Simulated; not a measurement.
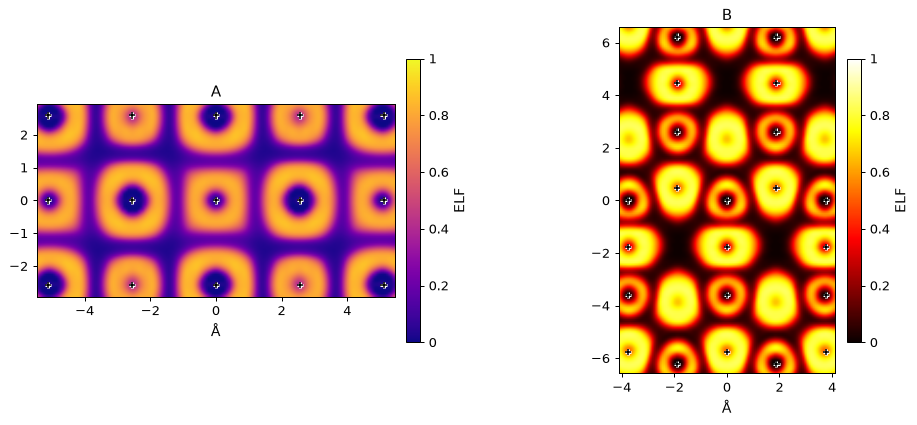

The electron localisation function of 2 systems, each on a plane through atoms (crosses mark nuclei in the plane).

Computed with Kohn-Sham DFT of a periodic cell, PBE, built-in PAW.

System 1: Ba2NF, the (110) plane of the conventional cell. Space group P4/mmm; a structure from a database of computed crystals, not necessarily the ambient phase; computed pressure about 30 GPa in this cell.

```
CELL_PARAMETERS angstrom
3.65774 0.00000 0.00000
0.00000 3.65774 0.00000
0.00000 0.00000 5.10565
ATOMIC_POSITIONS crystal
Ba 0.50000 0.50000 0.50000
Ba 0.00000 0.00000 0.00000
F 0.50000 0.50000 0.00000
N 0.00000 0.00000 0.50000
```

System 2: TiO2, the (11̄0) plane of the conventional cell. Space group I4/m; a structure from a database of computed crystals, not necessarily the ambient phase.

```yaml
crystal:
  lattice:
    - [8.80832, 0.00000, 0.00000]
    - [0.00000, -8.80832, 0.00000]
    - [0.00000, 0.00000, -3.76525]
  atoms:
    - { symbol: Ti, position: [0.48863, 0.21026, 0.50000] }
    - { symbol: Ti, position: [0.98863, 0.71026, 0.00000] }
    - { symbol: Ti, position: [0.28974, 0.98863, 0.00000] }
    - { symbol: Ti, position: [0.78974, 0.48863, 0.50000] }
    - { symbol: Ti, position: [0.21026, 0.51137, 0.50000] }
    - { symbol: Ti, position: [0.71026, 0.01137, 0.00000] }
    - { symbol: Ti, position: [0.51137, 0.78974, 0.50000] }
    - { symbol: Ti, position: [0.01137, 0.28974, 0.00000] }
    - { symbol: O, position: [0.34755, 0.00698, 0.50000] }
    - { symbol: O, position: [0.84755, 0.50698, 0.00000] }
    - { symbol: O, position: [0.15611, 0.83841, 0.00000] }
    - { symbol: O, position: [0.65611, 0.33841, 0.50000] }
    - { symbol: O, position: [0.49302, 0.84755, 0.00000] }
    - { symbol: O, position: [0.99302, 0.34755, 0.50000] }
    - { symbol: O, position: [0.33841, 0.34389, 0.50000] }
    - { symbol: O, position: [0.83841, 0.84389, 0.00000] }
    - { symbol: O, position: [0.66159, 0.65611, 0.50000] }
    - { symbol: O, position: [0.16159, 0.15611, 0.00000] }
    - { symbol: O, position: [0.00698, 0.65245, 0.50000] }
    - { symbol: O, position: [0.50698, 0.15245, 0.00000] }
    - { symbol: O, position: [0.34389, 0.66159, 0.50000] }
    - { symbol: O, position: [0.84389, 0.16159, 0.00000] }
    - { symbol: O, position: [0.65245, 0.99302, 0.50000] }
    - { symbol: O, position: [0.15245, 0.49302, 0.00000] }
```

### Match each panel to its system.

Panel A is system 1, Ba2NF: the plane holds Ba, F and N. Ba–F (2.55 Å): the ELF is about 0.20 at the midpoint and 0.10 at its lowest between the atoms: no shared electron pair shows on this line. Panel B is system 2, TiO2: the plane holds Ti and O. Ti–O (1.77 Å): the ELF peaks at about 0.80 in the valence shell of O, 0.5 Å from its nucleus, and is about 0.25 at the midpoint: no localised pair shows between them.

Run times: of two timed runs behind this (PBE cell relaxation; inputs of 4 to 12 atoms), the shorter took 11 s of wall time and the longer 75 s, on 2 to 4 threads of Arm Neoverse V2. Launch command of the longer: `dft run input.yaml --threads 4 --pin off --max-ram 11264MiB --backend cpu --events-out ev --progress --plain --runs-dir out`. The hosts were shared, so the times are rough. The program was a development build.
